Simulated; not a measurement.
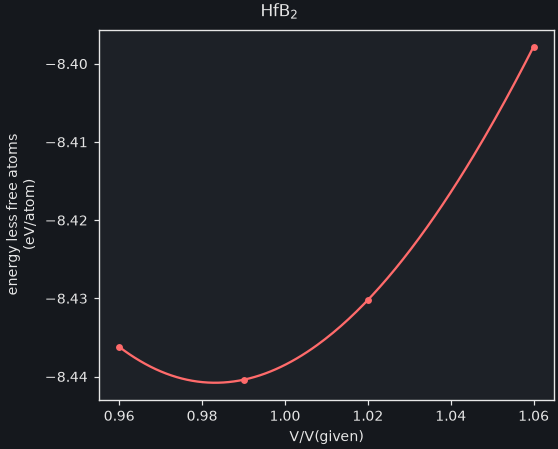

The figure shows the energy less free atoms against V/V(given) for HfB₂, space group P6/mmm (No. 191).

Structure:
```xyz
3
Lattice="3.1400 0.0000 0.0000 -1.5700 2.7193 0.0000 0.0000 0.0000 3.4800" Properties=species:S:1:pos:R:3 pbc="T T T"
Hf    0.0000    0.0000    0.0000
B     0.0000    1.8129    1.7400
B     1.5700    0.9064    1.7400
```

Computed with an electronic-structure code: periodic Kohn-Sham DFT of a crystal at fixed atoms, scaled to the stated factor times the given cell; pressure positive in compression, energy less spherical unpolarised free atoms. Level: PBEsol.

```tsv
setting	value
method	all-electron LAPW
relativity	scalar
k mesh	15×15×12
occupations	Fermi–Dirac
smearing width	0.03 eV
basis error target	1 (meV/atom)
nucleus	Gaussian
```

V(given) is 9.90 Å³/atom.

From this curve and the settings, what does the calculation give for the pressure at the same points?

The pressure falls from 6.5 GPa at V/V(given) 0.96 to −17.0 GPa at 1.06, and changes sign near 0.98.

```
V/V(given)  pressure (GPa)
      0.96             6.5
      0.99            -1.8
      1.02            -9.0
      1.06           -17.0
```

Limits of the calculation: no spin-orbit coupling on heavy atoms; the atomic fractions, and in a volume scan the shape, are frozen while scaling, which makes layered, chain and framework solids too stiff.

Timing: 4 timed runs behind this (inputs of 3 atoms) took 59 to 60 s of wall time each, on one thread of Arm Neoverse V1. Launch command: `dft run input.yaml --threads 1 --pin off --max-ram 4096MiB --backend cpu --events-out ev --progress --plain --runs-dir out`. The hosts were shared with other jobs. The program was a development build.
